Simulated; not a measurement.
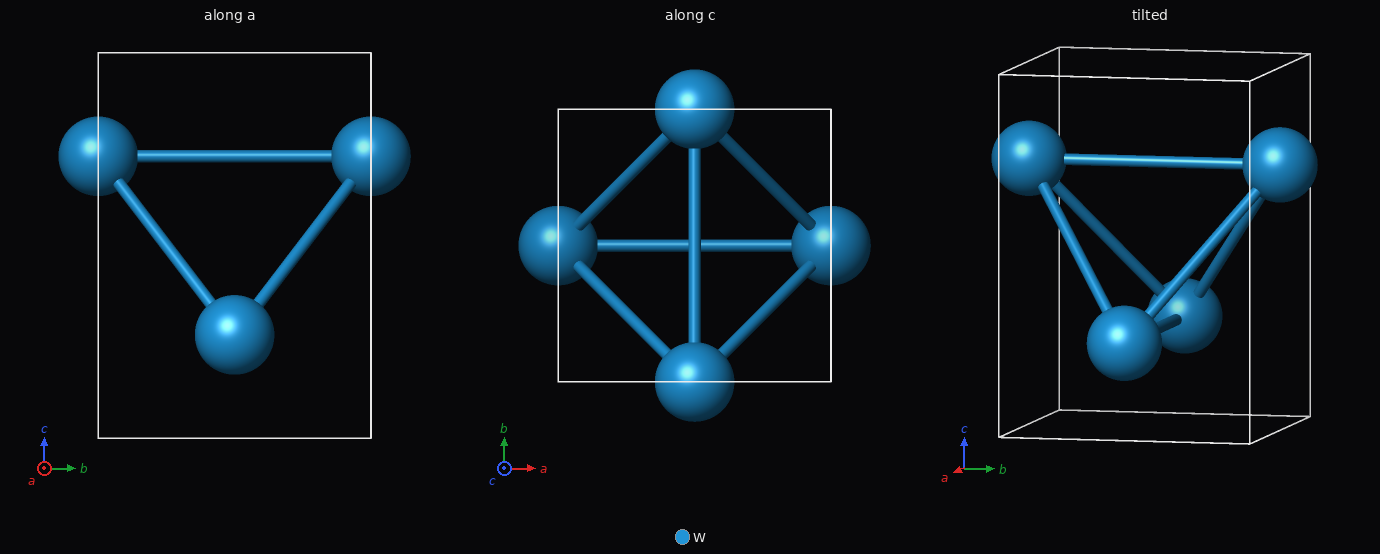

Crystal structure, ball-and-stick style, seen along the a axis, along the c axis and slightly off an axis. Thin lines show the conventional unit cell, with boundary atoms drawn in all their periodic places.

Unit-cell dimensions: a = 2.87 Å, b = 2.87 Å, c = 4.06 Å, α = 90.00°, β = 90.00°, γ = 90.00°.

Sticks join W–W up to 3.10 Å (cut-off distances).

Question: Give the number of atoms in the outlined cell.

Answer: 2 (tungsten), counting shared atoms by their share.

Question: State the space group and its number.

Answer: P4/nmm (No. 129), with W on 2c.

Question: In how many dimensions do the bonds extend?

Answer: The bonds build a three-dimensional framework.

Its origin is a structure as deposited in the Crystallography Open Database. The cell was then strained or its atoms displaced on purpose. An electronic-structure calculation with the program was run on it.

At this level of theory the run's own cell isn't at rest (stretched, at -10 GPa and force components up to 1.8 eV/Å), so its distances can differ from those at equilibrium, the more so the softer the solid.

Cost: the PBEsol single point behind this (2 atoms in its input) took 3.4 s of wall time on 2 threads of Arm Neoverse V2, with a peak memory of 0.41 GiB. The command was `dft run input.yaml --threads 2 --pin off --max-ram 5120MiB --backend cpu --events-out ev --progress --plain --runs-dir out`. The host was shared, so the time is rough. The program was a development build.
